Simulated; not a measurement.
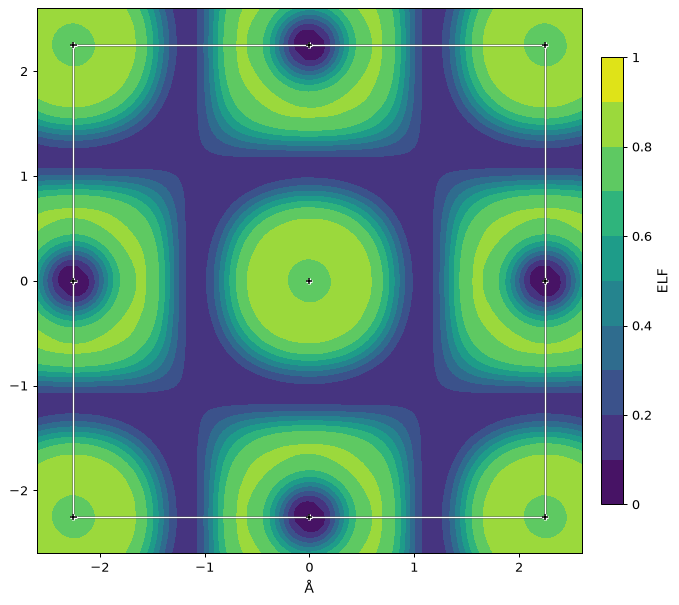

The ELF on a plane through atoms (crosses mark nuclei in the plane).

These are results of DFT PBEsol, scalar-relativistic, plane waves, PAW, not measurements.

Candidates:
A. Co₃W, a = 5.05 Å, b = 5.05 Å, c = 4.05 Å, α = 90.00°, β = 90.00°, γ = 120.00°. Space group P6₃/mmc; spin-polarised.
B. HfN, a = 4.50 Å, b = 4.50 Å, c = 4.50 Å, α = 90.00°, β = 90.00°, γ = 90.00°. Space group Fm-3m; a cell that goes back to a database of computed crystals (as listed there, or changed since), not necessarily the ambient phase; computed without spin polarisation.
C. BaHI, a = 4.33 Å, b = 4.33 Å, c = 10.37 Å, α = 90.00°, β = 90.00°, γ = 120.00°. Space group P6₃mc; started from the YbCuGe_186 prototype, which need not be the ambient phase.

Q: Which candidate gave the map?

A: Candidate B: HfN on the (010) plane of the conventional cell, which holds Hf and N. Hf–N (2.25 Å): the ELF peaks at about 0.80 in the valence shell of N, 0.6 Å from its nucleus, and drops to about 0.15 between the two atoms (no localised pair shows between them). Hf–Hf (3.18 Å): the ELF is about 0.15 at the midpoint; no shared electron pair shows on this line.

Time and hardware: 3 timed runs behind this (PBEsol cell relaxation; inputs of 2 to 8 atoms) needed 22 s to 2.4 min of wall time each, on 1 to 2 threads of Arm Neoverse V1 or Intel Xeon 6975P-C (Granite Rapids). The hosts were shared with other jobs. The program was a development build.
